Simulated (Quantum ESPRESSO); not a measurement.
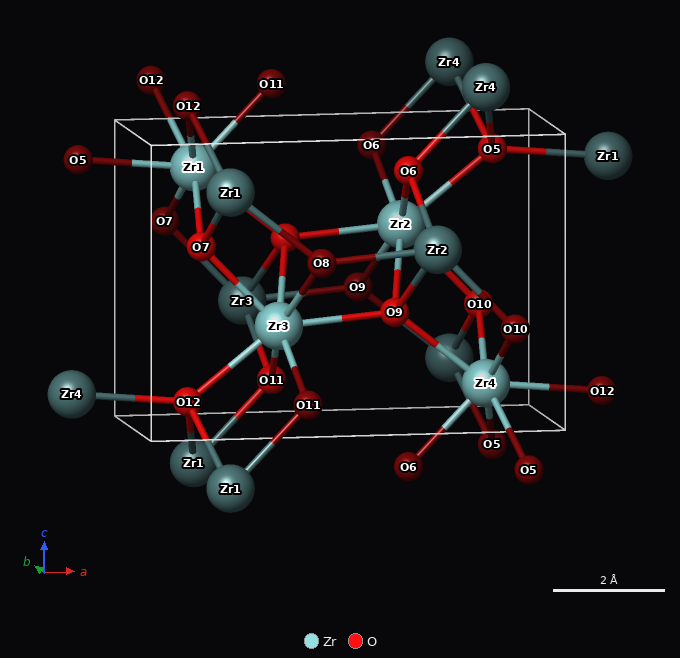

Figure 1. The structure (ball-and-stick view of the cell of the calculation, seen slightly off an axis; neighbours outside the cell are drawn fainter; atoms are numbered from 1 in the order of the input).

**Single-point calculation, with input and output: ZrO2 (part 1 of 2)**

System: ZrO2 (Pnma, 12 atoms in the cell).
Method: Kohn-Sham DFT of a periodic cell, LDA, GBRV 1.5 LDA, no spin polarisation (Quantum ESPRESSO 7.5).

The structure derives from a Materials Project entry.

Output
```
This program is part of the open-source Quantum ESPRESSO suite
     for quantum simulation of materials; please cite
         "P. Giannozzi et al., J. Phys.:Condens. Matter 21 395502 (2009);
         "P. Giannozzi et al., J. Phys.:Condens. Matter 29 465901 (2017);
         "P. Giannozzi et al., J. Chem. Phys. 152 154105 (2020);
          URL
     in publications or presentations arising from this work. More details at

     Message from routine setup:
     using ibrav=0 with symmetry is DISCOURAGED, use correct ibrav instead

     K-points division:     npool     =       2
     Subspace diagonalization in iterative solution of the eigenvalue problem:
     a serial algorithm will be used

     G-vector sticks info
     --------------------
     sticks:   dense  smooth     PW     G-vecs:    dense   smooth      PW
     Sum        2697    1339    403               111601    39373    6241

     Using Slab Decomposition

     bravais-lattice index     =            0
     lattice parameter (alat)  =      14.4868  a.u.
     unit-cell volume          =     967.7837 (a.u.)^3
     number of atoms/cell      =           12
     number of atomic types    =            2
     number of electrons       =        96.00
     number of Kohn-Sham states=           62
     kinetic-energy cutoff     =      45.0000  Ry
     charge density cutoff     =     360.0000  Ry
     scf convergence threshold =      2.4E-09
     mixing beta               =       0.5000
     number of iterations used =            8  plain     mixing
     Exchange-correlation= SLA  PZ   NOGX NOGC
                           (   1   1   0   0   0   0   0)

     celldm(1)=  14.486815  celldm(2)=   0.000000  celldm(3)=   0.000000
     celldm(4)=   0.000000  celldm(5)=   0.000000  celldm(6)=   0.000000

     crystal axes: (cart. coord. in units of alat)
               a(1) = (   1.000000   0.000000   0.000000 )
               a(2) = (   0.000000   0.449745   0.000000 )
               a(3) = (   0.000000   0.000000   0.707771 )

     reciprocal axes: (cart. coord. in units 2 pi/alat)
               b(1) = (  1.000000  0.000000  0.000000 )
               b(2) = (  0.000000  2.223481  0.000000 )
               b(3) = (  0.000000  0.000000  1.412886 )

     PseudoPot. # 1 for Zr read from file:
     zr_lda_v1.uspp.F.UPF
     Pseudo is Ultrasoft + core correction, Zval = 12.0
     Generated by new atomic code, or converted to UPF format
     Using radial grid of  887 points,  6 beta functions with:
                l(1) =   0
                l(2) =   0
                l(3) =   1
                l(4) =   1
                l(5) =   2
                l(6) =   2
     Q(r) pseudized with  6 coefficients,  rinner =    1.200   1.200   1.200
                                                       1.200   1.200

     PseudoPot. # 2 for O  read from file:
     o_lda_v1.2.uspp.F.UPF
     Pseudo is Ultrasoft + core correction, Zval =  6.0
     Generated by new atomic code, or converted to UPF format
     Using radial grid of  737 points,  5 beta functions with:
                l(1) =   0
                l(2) =   0
                l(3) =   1
                l(4) =   1
                l(5) =   2
     Q(r) pseudized with  8 coefficients,  rinner =    0.900   0.900   0.900
                                                       0.900   0.900

     atomic species   valence    mass     pseudopotential
     Zr               12.00    91.22400     Zr( 1.00)
     O                 6.00    15.99900     O ( 1.00)

      8 Sym. Ops., with inversion, found ( 6 have fractional translation)

   Cartesian axes

     site n.     atom                  positions (alat units)
         1        Zr     tau(   1) = (   0.1695677   0.3373090   0.6058848  )
         2        Zr     tau(   2) = (   0.6695677   0.3373090   0.4557722  )
         3        Zr     tau(   3) = (   0.3304323   0.1124363   0.2519992  )
         4        Zr     tau(   4) = (   0.8304323   0.1124363   0.1018865  )
         5        O      tau(   5) = (   0.8900198   0.3373090   0.6310166  )
         6        O      tau(   6) = (   0.6433637   0.1124363   0.6150893  )
         7        O      tau(   7) = (   0.1433637   0.1124363   0.4465677  )
         8        O      tau(   8) = (   0.3900198   0.3373090   0.4306405  )
         9        O      tau(   9) = (   0.6099802   0.1124363   0.2771309  )
        10        O      tau(  10) = (   0.8566363   0.3373090   0.2612036  )
        11        O      tau(  11) = (   0.3566363   0.3373090   0.0926821  )
        12        O      tau(  12) = (   0.1099802   0.1124363   0.0767548  )

     number of k points=    24  Fermi-Dirac smearing, width (Ry)=  0.0037
                       cart. coord. in units 2pi/alat
        k(    1) = (   0.0000000   0.0000000   0.0000000), wk =   0.0238095
        k(    2) = (   0.0000000   0.0000000   0.3532214), wk =   0.0476190
        k(    3) = (   0.0000000   0.0000000  -0.7064428), wk =   0.0238095
        k(    4) = (   0.0000000   0.3176401   0.0000000), wk =   0.0476190
        k(    5) = (   0.0000000   0.3176401   0.3532214), wk =   0.0952381
        k(    6) = (   0.0000000   0.3176401  -0.7064428), wk =   0.0476190
        k(    7) = (   0.0000000   0.6352802   0.0000000), wk =   0.0476190
        k(    8) = (   0.0000000   0.6352802   0.3532214), wk =   0.0952381
        k(    9) = (   0.0000000   0.6352802  -0.7064428), wk =   0.0476190
        k(   10) = (   0.0000000   0.9529203   0.0000000), wk =   0.0476190
        k(   11) = (   0.0000000   0.9529203   0.3532214), wk =   0.0952381
        k(   12) = (   0.0000000   0.9529203  -0.7064428), wk =   0.0476190
        k(   13) = (   0.3333333   0.0000000   0.0000000), wk =   0.0476190
        k(   14) = (   0.3333333   0.0000000   0.3532214), wk =   0.0952381
        k(   15) = (   0.3333333   0.0000000  -0.7064428), wk =   0.0476190
        k(   16) = (   0.3333333   0.3176401   0.0000000), wk =   0.0952381
        k(   17) = (   0.3333333   0.3176401   0.3532214), wk =   0.1904762
        k(   18) = (   0.3333333   0.3176401  -0.7064428), wk =   0.0952381
        k(   19) = (   0.3333333   0.6352802   0.0000000), wk =   0.0952381
        k(   20) = (   0.3333333   0.6352802   0.3532214), wk =   0.1904762
        k(   21) = (   0.3333333   0.6352802  -0.7064428), wk =   0.0952381
        k(   22) = (   0.3333333   0.9529203   0.0000000), wk =   0.0952381
        k(   23) = (   0.3333333   0.9529203   0.3532214), wk =   0.1904762
        k(   24) = (   0.3333333   0.9529203  -0.7064428), wk =   0.0952381

     Dense  grid:   111601 G-vectors     FFT dimensions: (  90,  40,  64)

     Smooth grid:    39373 G-vectors     FFT dimensions: (  64,  30,  48)

     Check: negative core charge=   -0.000002

     Initial potential from superposition of free atoms

     starting charge      95.9928, renormalised to      96.0000

     negative rho (up, down):  2.402E-01 0.000E+00
     Starting wfcs are   84 randomized atomic wfcs

     Self-consistent Calculation

     iteration #  1     ecut=    45.00 Ry     beta= 0.50
     Davidson diagonalization with overlap
     ethr =  1.00E-02,  avg # of iterations =  2.0

     negative rho (up, down):  2.479E-01 0.000E+00

     total energy              =    -655.81776825 Ry
     estimated scf accuracy    <       4.31396778 Ry

     iteration #  2     ecut=    45.00 Ry     beta= 0.50
     Davidson diagonalization with overlap
     ethr =  4.49E-03,  avg # of iterations =  3.3

     negative rho (up, down):  2.506E-01 0.000E+00

     total energy              =    -657.02174421 Ry
     estimated scf accuracy    <       2.21473482 Ry

     iteration #  3     ecut=    45.00 Ry     beta= 0.50
     Davidson diagonalization with overlap
     ethr =  2.31E-03,  avg # of iterations =  2.0

     negative rho (up, down):  2.531E-01 0.000E+00

     total energy              =    -657.42305411 Ry
     estimated scf accuracy    <       0.04469359 Ry

     iteration #  4     ecut=    45.00 Ry     beta= 0.50
     Davidson diagonalization with overlap
     ethr =  4.66E-05,  avg # of iterations =  4.1

     negative rho (up, down):  2.559E-01 0.000E+00

     total energy              =    -657.43110711 Ry
     estimated scf accuracy    <       0.02185298 Ry

     iteration #  5     ecut=    45.00 Ry     beta= 0.50
     Davidson diagonalization with overlap
     ethr =  2.28E-05,  avg # of iterations =  3.2

     negative rho (up, down):  2.563E-01 0.000E+00

     total energy              =    -657.43408403 Ry
     estimated scf accuracy    <       0.00034939 Ry

     iteration #  6     ecut=    45.00 Ry     beta= 0.50
     Davidson diagonalization with overlap
     ethr =  3.64E-07,  avg # of iterations =  6.8

     negative rho (up, down):  2.565E-01 0.000E+00

     total energy              =    -657.43415205 Ry
     estimated scf accuracy    <       0.00007468 Ry

     iteration #  7     ecut=    45.00 Ry     beta= 0.50
     Davidson diagonalization with overlap
     ethr =  7.78E-08,  avg # of iterations =  2.8

     negative rho (up, down):  2.565E-01 0.000E+00

     total energy              =    -657.43417396 Ry
     estimated scf accuracy    <       0.00003015 Ry

     iteration #  8     ecut=    45.00 Ry     beta= 0.50
     Davidson diagonalization with overlap
     ethr =  3.14E-08,  avg # of iterations =  2.0

     negative rho (up, down):  2.566E-01 0.000E+00

     total energy              =    -657.43417629 Ry
     estimated scf accuracy    <       0.00000231 Ry

     iteration #  9     ecut=    45.00 Ry     beta= 0.50
     Davidson diagonalization with overlap
     ethr =  2.41E-09,  avg # of iterations =  3.5

     negative rho (up, down):  2.566E-01 0.000E+00

     total energy              =    -657.43417713 Ry
     estimated scf accuracy    <       0.00000098 Ry

     iteration # 10     ecut=    45.00 Ry     beta= 0.50
     Davidson diagonalization with overlap
     ethr =  1.02E-09,  avg # of iterations =  2.0

     negative rho (up, down):  2.566E-01 0.000E+00

     total energy              =    -657.43417724 Ry
     estimated scf accuracy    <       0.00000004 Ry

     iteration # 11     ecut=    45.00 Ry     beta= 0.50
     Davidson diagonalization with overlap
     ethr =  4.61E-11,  avg # of iterations =  3.6

     negative rho (up, down):  2.566E-01 0.000E+00

     End of self-consistent calculation

          k = 0.0000 0.0000 0.0000 (  4895 PWs)   bands (ev):

   -37.4321 -37.4048 -37.3699 -37.3515 -16.1649 -16.0938 -15.8365 -15.6810
   -15.6497 -15.4968 -15.4372 -15.4358 -15.3744 -15.3529 -15.3377 -15.3050
    -7.3648  -6.5102  -6.2008  -5.8744  -5.7065  -5.5838  -5.3688  -5.2703
     4.9790   5.1200   5.3814   5.5061   5.7388   5.7542   5.7769   6.6219
     7.2655   7.4253   7.4815   7.5518   7.5770   7.7792   7.9667   8.2587
     8.7969   8.9784   9.0018   9.1562   9.1775   9.1848   9.2065   9.4834
    13.8098  14.2377  14.3021  14.5092  14.5663  14.6431  15.4206  15.7627
    16.1887  16.2651  16.3025  16.4942  16.8895  17.0265

          k = 0.0000 0.0000 0.3532 (  4908 PWs)   bands (ev):

   -37.4231 -37.3970 -37.3791 -37.3593 -16.1371 -16.0039 -15.8415 -15.7568
   -15.6044 -15.4759 -15.4669 -15.4259 -15.4182 -15.3742 -15.3597 -15.3247
    -7.1525  -6.4558  -6.2718  -6.0277  -5.7025  -5.5768  -5.5045  -5.2083
     5.0285   5.5848   5.6846   5.6966   5.7865   5.8737   5.9263   6.4578
     6.8979   7.0384   7.1958   7.2166   7.7499   8.0121   8.1716   8.2106
     8.4882   8.6832   8.8535   9.0518   9.2069   9.2393   9.2851   9.3235
    14.0802  14.2002  14.2167  14.6412  14.6878  14.7157  15.1637  15.7036
    15.9637  16.1996  16.6363  16.8364  16.8515  17.6245

          k = 0.0000 0.0000-0.7064 (  4898 PWs)   bands (ev):

   -37.4012 -37.4012 -37.3781 -37.3781 -16.0232 -16.0232 -15.7894 -15.7894
   -15.5928 -15.5928 -15.4252 -15.4252 -15.4037 -15.4037 -15.3718 -15.3718
    -6.6517  -6.6517  -6.2924  -6.2924  -5.7007  -5.7007  -5.3152  -5.3152
     5.4248   5.4248   6.1369   6.1369   6.1842   6.1842   6.3107   6.3107
     6.4130   6.4130   6.8761   6.8761   7.7297   7.7297   8.0912   8.0912
     8.5343   8.5343   8.8590   8.8590   9.2411   9.2411   9.3044   9.3044
    14.1638  14.1638  14.6194  14.6194  14.8121  14.8121  15.1956  15.1956
    15.7284  15.7284  17.0990  17.0990  17.6055  17.6055

          k = 0.0000 0.3176 0.0000 (  4914 PWs)   bands (ev):

   -37.4231 -37.3980 -37.3665 -37.3504 -16.1082 -16.0465 -15.8739 -15.7042
   -15.6604 -15.5928 -15.4769 -15.4377 -15.4328 -15.4293 -15.3777 -15.3354
    -7.1653  -6.3152  -6.1406  -5.7804  -5.7550  -5.6829  -5.4628  -5.3440
     5.1920   5.2431   5.4752   5.5234   5.7947   5.9505   5.9672   6.5661
     6.7891   6.9216   7.2895   7.5268   7.8341   8.0108   8.0232   8.4497
     8.7953   8.9719   8.9839   8.9877   9.1636   9.2319   9.2450   9.4038
    13.8810  14.2476  14.2908  14.3847  14.7346  14.9235  15.5462  15.8138
    16.1008  16.3167  16.4290  16.6772  16.7549  17.0335

          k = 0.0000 0.3176 0.3532 (  4923 PWs)   bands (ev):

   -37.4149 -37.3910 -37.3750 -37.3573 -16.0850 -15.9778 -15.8340 -15.8090
   -15.6486 -15.5591 -15.5390 -15.4499 -15.4280 -15.4255 -15.3951 -15.3405
    -6.9832  -6.2707  -6.2066  -5.9100  -5.7724  -5.6135  -5.5980  -5.3114
     5.1582   5.4937   5.6817   5.7922   5.8763   6.1109   6.1270   6.6161
     6.6666   6.7592   6.9689   7.5863   7.7301   7.8554   8.1038   8.4658
     8.5135   8.7472   8.8200   8.8972   9.0981   9.2082   9.3000   9.3147
    13.9929  14.1406  14.2299  14.5812  14.7685  15.0709  15.2927  15.4818
    16.1372  16.1961  16.6752  16.6883  17.0421  17.4389

          k = 0.0000 0.3176-0.7064 (  4948 PWs)   bands (ev):

   -37.3950 -37.3950 -37.3741 -37.3741 -15.9889 -15.9889 -15.8111 -15.8111
   -15.6682 -15.6682 -15.4813 -15.4813 -15.4209 -15.4209 -15.3833 -15.3833
    -6.5491  -6.5491  -6.1369  -6.1369  -5.7388  -5.7388  -5.4178  -5.4178
     5.4061   5.4061   6.0203   6.0203   6.2499   6.2499   6.3667   6.3667
     6.6073   6.6073   7.0424   7.0424   7.7755   7.7755   8.1050   8.1050
     8.3810   8.3810   8.8448   8.8448   9.0729   9.0729   9.3709   9.3709
    14.0320  14.0320  14.5592  14.5592  14.9353  14.9353  15.1598  15.1598
    16.0202  16.0202  16.8197  16.8197  17.6931  17.6931

          k = 0.0000 0.6353 0.0000 (  4924 PWs)   bands (ev):

   -37.4006 -37.3819 -37.3600 -37.3502 -16.0345 -15.9557 -15.9119 -15.8958
   -15.7430 -15.7087 -15.6035 -15.5172 -15.4847 -15.4471 -15.4248 -15.3958
    -6.7289  -6.1209  -5.9011  -5.8908  -5.8530  -5.7482  -5.4550  -5.4447
     5.1001   5.2865   5.7333   5.7443   6.0514   6.0855   6.0955   6.7852
     6.7898   6.8389   7.1399   7.4851   7.9427   8.0151   8.1349   8.2278
     8.4144   8.8027   8.8843   9.0568   9.1146   9.3019   9.3561   9.6376
    13.9521  14.1835  14.4541  14.5147  14.9278  15.3333  15.4431  15.6077
    15.7895  16.2945  16.4545  16.8702  17.0922  17.3611

          k = 0.0000 0.6353 0.3532 (  4936 PWs)   bands (ev):

   -37.3948 -37.3771 -37.3661 -37.3547 -16.0183 -15.9403 -15.9301 -15.9223
   -15.7912 -15.6641 -15.6467 -15.4774 -15.4747 -15.4467 -15.4271 -15.3837
    -6.6574  -6.2273  -5.8617  -5.8373  -5.7908  -5.7643  -5.5339  -5.4881
     5.2519   5.3934   5.6620   5.8050   6.0075   6.3255   6.3488   6.6335
     6.8896   7.0217   7.1326   7.3666   7.6486   7.9138   8.0583   8.3117
     8.3937   8.6887   8.8284   8.9885   9.0452   9.1662   9.3444   9.4635
    13.9283  14.0955  14.2762  14.6902  15.0519  15.1685  15.3890  15.3893
    16.1579  16.2646  16.5288  16.5951  17.3051  17.3464

          k = 0.0000 0.6353-0.7064 (  4978 PWs)   bands (ev):
```

Cost: the LDA single point behind this (12 atoms in its input) needed 84 s of wall time on 2 MPI ranks of Arm Neoverse V2. The command was `OMP_NUM_THREADS=1 mpirun -n 2 pw.x -nk 2 -in pw.in > pw.out`. The host was shared with other jobs.
